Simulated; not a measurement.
System: MgTe, space group F-43m (No. 216).

Input of the run:
```
crystal:
  lattice:
    - [0.0, 3.254655482, 3.254655482]
    - [3.254655482, 0.0, 3.254655482]
    - [3.254655482, 3.254655482, 0.0]
  atoms:
    - { symbol: Mg, position: [0.0, 0.0, 0.0] }
    - { symbol: Te, position: [0.25, 0.25, 0.25] }
basis:
  ecutwfc: 420
kpoints:
  mp_grid: { grid: [8, 8, 8] }
hamiltonian:
  xc: pbe
scf:
  occupations: { method: fixed }
output:
  eigenvalues: true
phonons:
  method: dfpt
  dielectric: true
  rigid_motions: translations
  eigenvectors: true
  qmesh: [4, 4, 4]
  temperatures: { t_max: 1000, t_step: 100 }
  qpath:
    path:
      - [[0.0, 0.0, 0.0], [-0.5, -0.5, 0.0], [-0.375, -0.375, 0.25]]
      - [[-0.375, 0.0, 0.375], [0.0, 0.0, 0.0], [0.0, 0.0, 0.5], [-0.5, -0.25, 0.25], [-0.5, -0.5, 0.0]]
    npoints: 8
```

Run as:
```bash
dft run input.yaml --threads 1 --pin off --max-ram 2560MiB --backend cpu --events-out ev --progress --plain --runs-dir out
```

Calculation: harmonic phonon frequencies at the irreducible points of a q mesh with atoms at rest in the given cell, q in fractions of the reciprocal cell vectors, no long-range term at q = 0, imaginary frequencies are negative, the first points where there are many; plane waves with PAW datasets. Level: PBE, no spin polarisation.

wave cutoff 420 eV; k mesh 8×8×8; occupations fixed; pressure 0 GPa; phonon method linear response; q mesh 4×4×4.

What does the calculation give for the phonon frequencies at several wave vectors (in fractions of the reciprocal vectors of the given cell)?

No frequency is imaginary, so the structure is stable to these displacements at the wave vectors computed. The highest mode among the wave vectors computed lies at 274.8 cm⁻¹, at (0 0.25 0.25) (at the zone centre itself the field of polar modes is left out).

```csv
at,frequency (cm⁻¹)
(0 0 0),0.0
(0 0 0),0.0
(0 0 0),0.0
(0 0 0),229.5
(0 0 0),229.5
(0 0 0),229.5
(0 0 0.25),31.0
(0 0 0.25),31.0
(0 0 0.25),79.8
(0 0 0.25),226.2
(0 0 0.25),226.2
(0 0 0.25),269.1
(0 0 -0.5),39.7
(0 0 -0.5),39.7
(0 0 -0.5),114.3
(0 0 -0.5),224.7
(0 0 -0.5),224.7
(0 0 -0.5),260.1
(0 0.25 0.25),44.6
(0 0.25 0.25),44.6
(0 0.25 0.25),81.2
(0 0.25 0.25),221.1
(0 0.25 0.25),221.1
(0 0.25 0.25),274.8
(0 0.25 -0.5),50.8
(0 0.25 -0.5),68.0
(0 0.25 -0.5),107.2
(0 0.25 -0.5),219.4
(0 0.25 -0.5),221.8
(0 0.25 -0.5),257.8
(0 0.25 -0.25),44.6
(0 0.25 -0.25),68.0
(0 0.25 -0.25),99.1
(0 0.25 -0.25),222.8
(0 0.25 -0.25),224.1
(0 0.25 -0.25),254.1
(0 -0.5 -0.5),55.5
(0 -0.5 -0.5),55.5
(0 -0.5 -0.5),116.4
(0 -0.5 -0.5),216.2
(0 -0.5 -0.5),216.2
(0 -0.5 -0.5),273.7
(0.25 -0.5 -0.25),68.1
(0.25 -0.5 -0.25),71.8
(0.25 -0.5 -0.25),109.4
(0.25 -0.5 -0.25),217.6
(0.25 -0.5 -0.25),224.5
(0.25 -0.5 -0.25),247.4
```

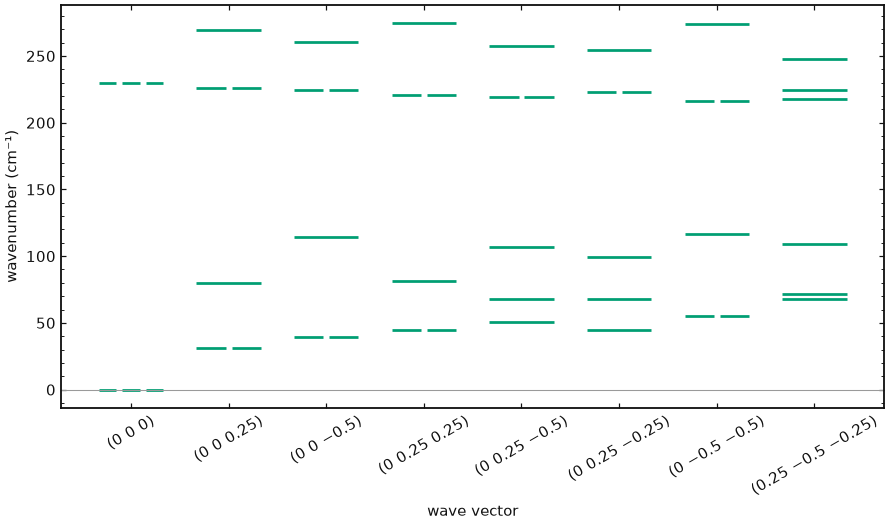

Imaginary frequencies are drawn as negative.

The PBE phonon run behind this took 5.9 min (wall time) on one thread of Intel Xeon 6975P-C (Granite Rapids), with a peak memory of 1.5 GiB. The host was shared, and the program was a development build.
